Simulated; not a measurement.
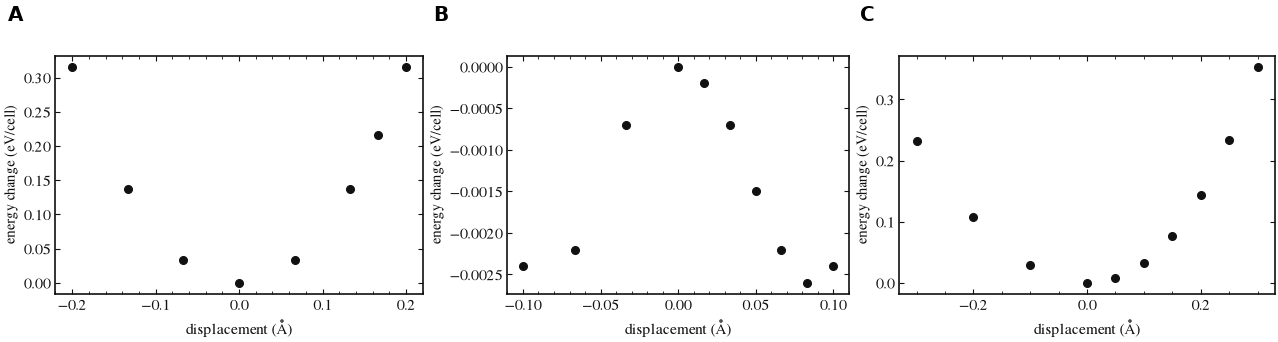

Each panel shows the energy change against displacement for one of these solids: BaTiO₃, Pm-3m (No. 221), 13.0 Å³/atom, direction [1.0, 0.0, 0.0], moved atom 2; TiC, Fm-3m (No. 225), 10.2 Å³/atom, direction [1.0, 0.0, 0.0], moved atom 1; ZnS, P6_3mc (No. 186), 20.2 Å³/atom, direction [0.70711, -0.70711, 0.0], moved atom 5.

How it was computed, with an electronic-structure code: one atom of a crystal moved along a line, all else fixed, by plane-wave density functional theory with PAW datasets, free energies less that of the undisturbed cell, pressure positive in compression; scalar-relativistic. Level: PBE, no spin polarisation.

> Match the panels to the solids.

A is TiC (energy change from 0.0000 eV/cell to 0.3158 eV/cell); B is BaTiO₃ (energy change from −0.0026 eV/cell to 0.0000 eV/cell); C is ZnS (energy change from 0.0000 eV/cell to 0.3536 eV/cell).

Run times: 22 of the runs behind this (PBE single point; inputs of 5 to 8 atoms) needed 10 to 34 s of wall time each (median 22 s), on 1 to 2 threads of various AMD EPYC, Arm Neoverse and Intel Xeon processors. The hosts were shared with other jobs. The program was a development build.
